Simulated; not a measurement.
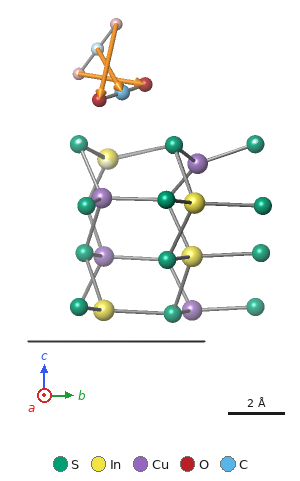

This is a constrained relaxation of a slab of composition In4Cu4CS8O2 (cut from the I-42d phase). The starting structure is drawn faded, the final one solid; orange arrows show the displacements, at their true length.

The picture is a ball-and-stick view of the cell of the calculation, outlined in the plane, without the vacuum (origin shifted), seen along the a axis.

Case: 1 CO2 a cell, tilted, over a top S site. The slab is the (1 1 0) face of InCuS2 with CO2 on it. 8 atoms are held fixed.

Level of theory: DFT PBE+D3(BJ), scalar-relativistic, plane waves, PAW.

The input:
```yaml
crystal:
  lattice:
    - [6.777109806, 0.0, 0.0]
    - [2.3056038383, 6.3728649965, 0.0]
    - [0.0, 0.0, 25.8771399005]
  atoms:
    - { symbol: S, position: [0.8592509853, 0.8907490147, 0.3091531765] }
    - { symbol: In, position: [0.0, 0.5, 0.3138912444] }
    - { symbol: Cu, position: [0.5, 0.0, 0.3138912444] }
    - { symbol: S, position: [0.3907490147, 0.3592509853, 0.3186293123] }
    - { symbol: S, position: [0.3907490147, 0.8592509853, 0.3843653089] }
    - { symbol: In, position: [0.0, 0.0, 0.3891033768] }
    - { symbol: Cu, position: [0.5, 0.5, 0.3891033768] }
    - { symbol: S, position: [0.8592509853, 0.3907490147, 0.3938414447] }
    - { symbol: S, position: [0.3433626641, 0.3991479656, 0.4597895254] }
    - { symbol: In, position: [0.493909666, 0.0117578566, 0.4639990288] }
    - { symbol: Cu, position: [-0.0187173467, 0.4899253333, 0.4706785495] }
    - { symbol: S, position: [0.8840900025, 0.8546590902, 0.4682499039] }
    - { symbol: S, position: [0.907486696, 0.3587905086, 0.5465041247] }
    - { symbol: In, position: [0.547563578, 0.5208172953, 0.5231624917] }
    - { symbol: Cu, position: [0.0315336141, 0.0324623979, 0.5185729626] }
    - { symbol: S, position: [0.3658967984, 0.8921394207, 0.5445152556] }
    - { symbol: O, position: [0.907486696, 0.3587905086, 0.6438873754] }
    - { symbol: C, position: [0.9484816689, 0.4646551998, 0.6785357176] }
    - { symbol: O, position: [0.9894617213, 0.5705203988, 0.7131801955] }
basis:
  ecutwfc: 420
kpoints:
  mp_grid: { grid: [3, 3, 1] }
hamiltonian:
  xc: pbe
  dispersion: d3bj
scf:
  occupations: { method: gaussian, width: 0.1 }
output:
  forces: true
  eigenvalues: true
  write_density: true
  write_potential: true
  elf: true
  volumetric_format: npy
relax:
  adjacent_minimum: "off"
  f_tol: 0.04
  max_steps: 100
  constraints: [{ sites: [0, 1, 2, 3, 4, 5, 6, 7] }]
efield:
  axis: 3
  dipole_correction: true
  ramp_width: 0.04
```

Command:
```bash
dft run input.yaml --threads 4 --pin off --max-ram 10240MiB --backend cpu --events-out ev --progress --plain --runs-dir out
```

Q: Atoms of which element are displaced furthest, and by how much?

A: Oxygen: up to 3.34 Å, against 2.38 Å for carbon.

Q: What happened in the run?

A: The energy falls by 1.014 eV per cell of the calculation in 39 accepted moves (43 points after the start). The largest force component goes from 4.9 to 0.024 eV/Å. The line search rejected the trial steps at points 8, 17, 37 of the run. 1 step only repeated the SCF at the same geometry. The forces were under the threshold at step 15, but the run went on from there. O19 moves most: 3.34 Å at 35° to the normal (−c side). Largest moves by element: O 3.34 Å, C 2.38 Å, In 0.08 Å, S 0.05 Å, Cu 0.01 Å. The cell stays as it was. Near-neighbour distances that change, for instance: O17–C18 1.238 → 1.165 Å, C18–O19 1.237 → 1.177 Å, S12–Cu15 2.228 → 2.224 Å. Among the angles between lasting bonds that change: Cu11–S13–In14 85.9° → 88.4°, S9–In14–S13 128.1° → 125.7°, In14–S13–Cu15 111.1° → 113.1°.

Limits of the set-up: the periodic images lie only 6.8 Å apart, so the values are limited by the cell's size.

Timing: the PBE+D3(BJ) relaxation behind this (19 atoms in its input) needed 25 min of wall time on 4 threads of Arm Neoverse V1, with a peak memory of 2.9 GiB. The host was shared, and the program was a development build.
